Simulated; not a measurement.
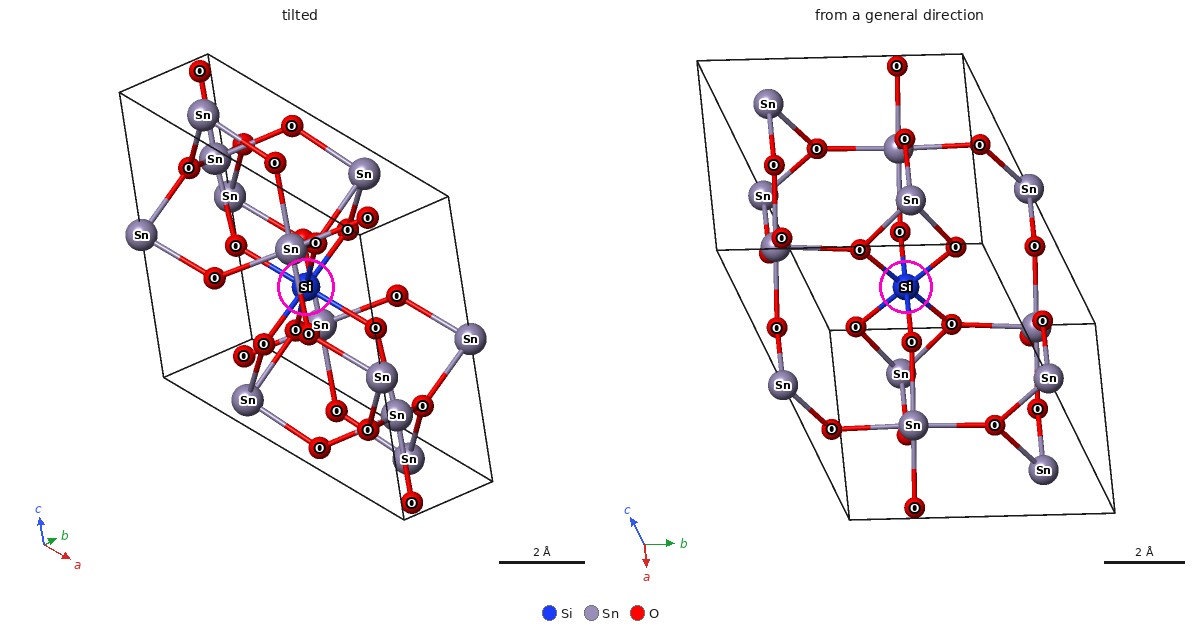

A ball-and-stick rendering, viewed slightly off an axis and from a general direction. Atoms at the boundary of the supercell (the box) are drawn once for each face, edge or corner they touch. The host is SnO2, in a cell of 24 sites, and the cell is neutral. A ring marks the defect's site.

Name the defect and give its surroundings.

Silicon on a tin site (a substitutional impurity). It is bonded to six O in a distorted octahedral arrangement at about 1.8 to 2.0 Å.

The atoms were relaxed in the host's cell with DFT PBEsol, scalar-relativistic, plane waves, PAW.

Run time: the PBEsol relaxation behind this (24 atoms in its input) took 21 s of wall time on 8 threads of Arm Neoverse V2, with a peak memory of 1.6 GiB. The machine was shared, so the time is rough. The program was a development build.
